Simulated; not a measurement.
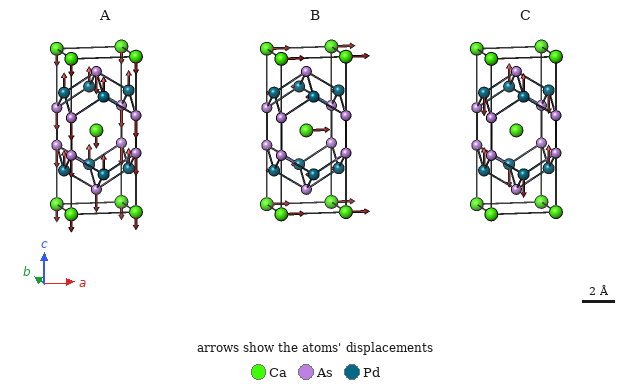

Modes of a crystal of CaAs2Pd2, space group I4/mmm (No. 139), at the zone centre (one member of each degenerate set). The red arrows are the displacements of the atoms (eigenvector over the root of the mass), of arbitrary overall length and sign. Style: ball-and-stick. Shown: the conventional cell (2 times the calculation's cell), slightly off an axis. Lengths and directions refer to the drawn axes. Only the shorter bonds are drawn.

Computed with DFT LDA, scalar-relativistic, plane waves, PAW.

The frequencies depend somewhat on the k-mesh and the smearing.

Q: Give the symmetry species and the selection rules of each.

A: A is A₂u, infrared-active by symmetry (169 cm⁻¹). B is E_u, infrared-active by symmetry (136 cm⁻¹). C is B₁g, Raman-active by symmetry (82 cm⁻¹). The crystal has a centre of inversion, so no mode is both. In a metal the free carriers screen the infrared response.

Timing: the LDA phonon run behind this needed 8.1 min (wall time) on 2 threads of Intel Xeon Platinum 8175M (Skylake/Cascade Lake), with a peak memory of 3.3 GiB. The host was shared, and the program was a development build.
